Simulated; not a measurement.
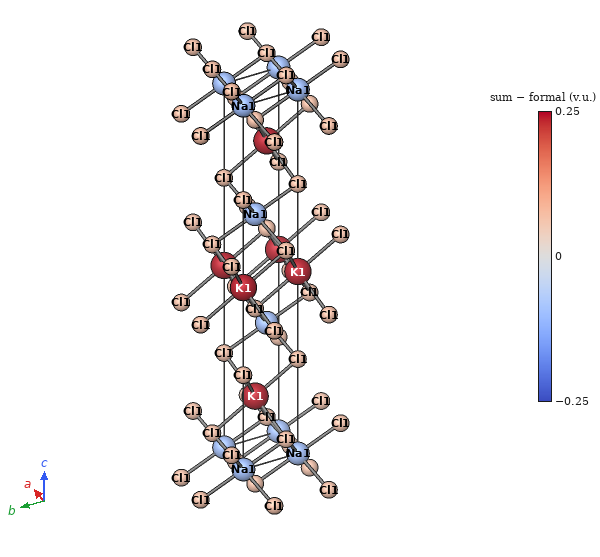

Atoms of KNaCl2 (R-3m, No. 166) coloured by their computed bond-valence sum less the size of their formal valence (view from a free direction).

Bond valence s = exp((R0 − d)/b), R0 fitted to published crystal structures with b = 0.37 Å; R0 in Å: K+–Cl 2.509; Na+–Cl 2.166.

The cell is taken from the end point of a relaxation with DFT r2SCAN, scalar-relativistic, plane waves, PAW.

```
K Na Cl
1.0
     4.18465    0.00000    0.00000
    -2.09232    3.62401    0.00000
     0.00000    0.00000   20.85062
K Na Cl
3 3 6
Direct
  0.66667 0.33333 0.83333
  0.33333 0.66667 0.16667
  0.00000 0.00000 0.50000
  0.00000 0.00000 0.00000
  0.66667 0.33333 0.33333
  0.33333 0.66667 0.66667
  0.00000 0.00000 0.74071
  0.33333 0.66667 0.92596
  0.66667 0.33333 0.07404
  0.00000 0.00000 0.25929
  0.33333 0.66667 0.40738
  0.66667 0.33333 0.59262
```

Site labels: K1 at 0.667, 0.333, 0.833; Na1 at 0.000, 0.000, 0.000; Cl1 at 0.000, 0.000, 0.741.

Which site departs most from its formal valence?

Answer. K1, whose sum is 1.24 against 1: it is overbonded, its bonds being short for the ion.

Give the sums of all sites.

Answer.
```csv
site,"x, y, z",formal valence,bond-valence sum,difference
K1,"0.667, 0.333, 0.833",+1,1.24,0.24
Na1,"0.000, 0.000, 0.000",+1,0.90,-0.10
Cl1,"0.000, 0.000, 0.741",−1,1.07,0.07
```

Is the structure strained by this measure?

Answer. The global instability index (root mean square of the differences over all atoms) is 0.14 v.u.: moderate strain, common in real structures.

Timing: the r2SCAN cell relaxation behind this (4 atoms in its input) took 36 s of wall time on one thread of Arm Neoverse V2, with a peak memory of 0.63 GiB. Launch command: `dft run input.yaml --threads 1 --pin off --max-ram 2560MiB --backend cpu --events-out ev --progress --plain --runs-dir out`. The host was shared, and the program was a development build.
